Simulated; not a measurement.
System: YGa₂, space group P6/mmm (No. 191).

Starting cell:
```
CELL_PARAMETERS angstrom
4.21100 0.00000 0.00000
-2.10550 3.64680 0.00000
0.00000 0.00000 4.11200
ATOMIC_POSITIONS crystal
Y 0.00000 0.00000 0.00000
Ga 0.33333 0.66667 0.50000
Ga 0.66667 0.33333 0.50000
```

Input of one of the runs behind the figure:
```
crystal:
  lattice:
    - [4.238886933, 0.0, 0.0]
    - [-2.1194434665, 3.6709837678, 0.0]
    - [0.0, 0.0, 4.1392325817]
  atoms:
    - { symbol: "Y", position: [0.0, 0.0, 0.0] }
    - { symbol: Ga, position: [0.3333333333, 0.6666666667, 0.5] }
    - { symbol: Ga, position: [0.6666666667, 0.3333333333, 0.5] }
kpoints:
  mp_grid: { grid: [11, 11, 10] }
scf:
  occupations: { method: fermi_dirac, width: 0.03 }
hamiltonian:
  xc: lda
  pseudopotentials: { kind: all_electron, datasets: crystal }
output:
  forces: true
  stress: true
  eigenvalues: true
  efg: { contact_densities: true }
```

Command:
```bash
dft run input.yaml --threads 1 --pin off --max-ram 4096MiB --backend cpu --events-out ev --progress --plain --runs-dir out
```

Method: periodic Kohn-Sham DFT of a crystal at fixed atoms, scaled to the stated factor times the given cell; pressure positive in compression. Level: LDA.

method all-electron PAW; relativity scalar; k mesh 11×11×10; occupations Fermi–Dirac; smearing width 0.03 eV; nucleus Gaussian.

V(given) is 21.05 Å³/atom.

What does the calculation give for the pressure and largest field gradient Vzz against V/V(given)? The V/V(given) takes the values 0.96, 0.99, 1.02, 1.06.

The pressure falls from −2.756 GPa at V/V(given) 0.96 to −9.074 GPa at 1.06. The largest field gradient Vzz falls from 0.993 1e21 V/m² at V/V(given) 0.96 to 0.810 1e21 V/m² at 1.06.

| V/V(given) | pressure (GPa) | largest field gradient Vzz (1e21 V/m²) |
| --- | --- | --- |
| 0.96 | −2.756 | 0.993 |
| 0.99 | −5.063 | 0.931 |
| 1.02 | −6.992 | 0.876 |
| 1.06 | −9.074 | 0.810 |

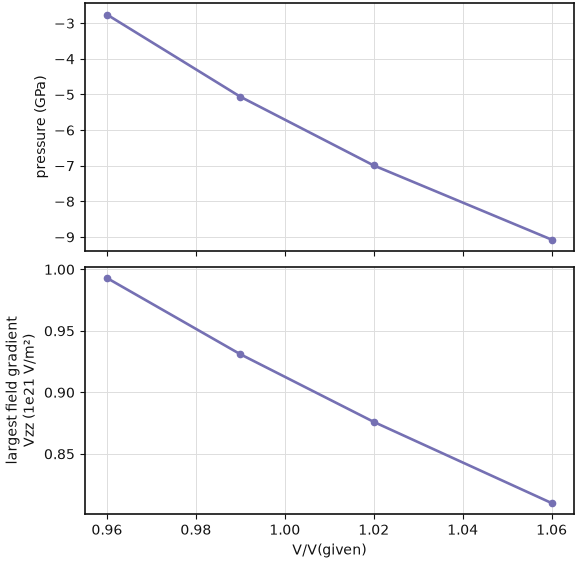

Caveats: no gap: field gradients move with the k mesh; the volumes run don't bracket the minimum of the energy, so any equilibrium value is extrapolated; shape and atomic fractions are frozen while scaling, which makes layered, chain and framework solids too stiff.

Run times: 4 timed runs behind this (inputs of 3 atoms) needed 23 to 26 s of wall time each, on one thread of Arm Neoverse V1. The hosts were shared, so the times are rough. The program was a development build.
